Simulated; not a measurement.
Ga36TeN35 (cell with a defect)

Ga36TeN35 (cell with a defect), 72 atoms, a = 9.66 Å, b = 9.66 Å, c = 10.49 Å, α = 90.00°, β = 90.00°, γ = 120.00°.

The program warned that a starting moment wasn't kept; spin-polarised.

Level of theory: DFT PBE, scalar-relativistic, plane waves, PAW.

**What can the converged valence pseudo-density and electron localisation function tell about the bonding?**

Ga–N (1.94 Å): the density is about 0.75 e/Å³ at the midpoint; the ELF peaks at about 0.85 in the valence shell of N, 0.7 Å from its nucleus, and is about 0.50 at the midpoint.
Ga–N (1.98 Å): the density is about 0.72 e/Å³ at the midpoint; the ELF peaks at about 0.85 in the valence shell of N, 0.6 Å from its nucleus, and is about 0.50 at the midpoint.

**Does the calculation give a band gap?**

It has no gap at the Fermi level at this level of theory.

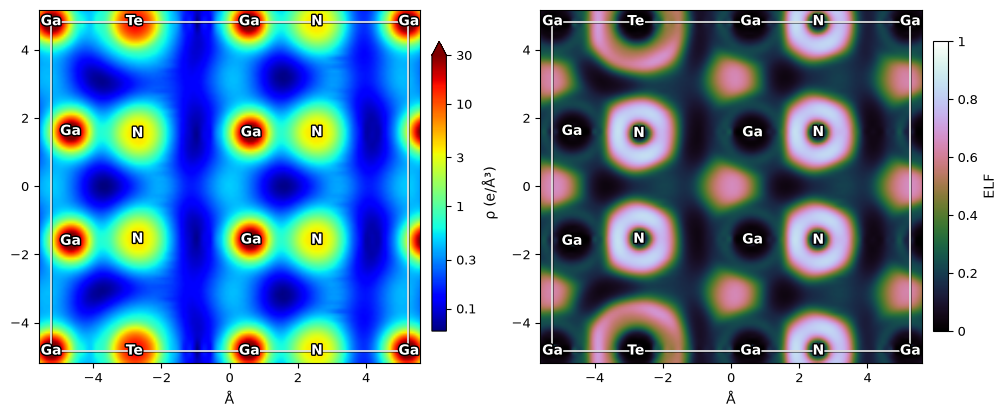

Computed valence pseudo-density and electron localisation function on the (11̄0) plane of the calculation cell, in this order. Atoms just off the plane (Ga, 0.9 Å away and N, 0.9 Å away) can leave unmarked features too.

Core electrons are frozen (PAW), and the valence fields are smoothed inside the atomic spheres.

The PBE relaxation behind this (72 atoms in its input) took 18 min (wall time) on 8 threads of Intel Xeon at 2.5 GHz (Skylake/Cascade Lake), with a peak memory of 13 GiB. Launch command: `dft run input.yaml --threads 8 --pin off --max-ram 20480MiB --backend cpu --events-out ev --progress --plain --runs-dir out`. The host was shared with other jobs. The program was a development build.
